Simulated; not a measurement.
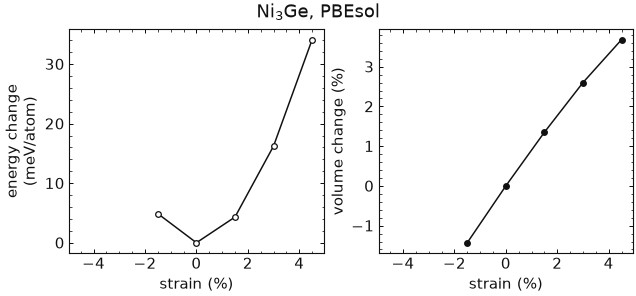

The figure shows the energy change and volume change against strain for Ni₃Ge, space group Pm-3m (No. 221).

Cell as given: a = 3.525 Å, b = 3.525 Å, c = 3.525 Å, α = 90.00°, β = 90.00°, γ = 90.00°; 4 atoms.

How it was computed, with an electronic-structure code: energy, stress and cell of a relaxed crystal along a series of strains, atoms and what the cell freedom names relaxed within the symmetry; plane waves with PAW datasets, Γ-centred k mesh; energies extrapolated to zero smearing. Level: PBEsol, no spin polarisation.

- wave cutoff: 420 eV
- k mesh: 14×14×14
- occupations: Gaussian
- smearing width: 0.1 eV
- strain kind: biaxial in the ab plane
- cell freedom: length and tilt of c free

The points at strain −4.5 % and −3.0 % are left out of the plot. What values does the calculation give there?

| strain (%) | energy change (meV/atom) | volume change (%) |
| --- | --- | --- |
| −4.5 | 51.47 | −4.58 |
| −3.0 | 21.15 | −2.97 |

Caveats: no spin polarisation, a magnetic state may lie lower.

Wall-clock times with 4 atoms in the input: PBEsol single point, 7.8 s; PBEsol cell relaxation (6 runs), 87 s to 2.1 min each. They ran on one thread of AMD EPYC 7R43 (Zen 3). Each time covers all that its run computed. The hosts were shared, and the program was a development build.
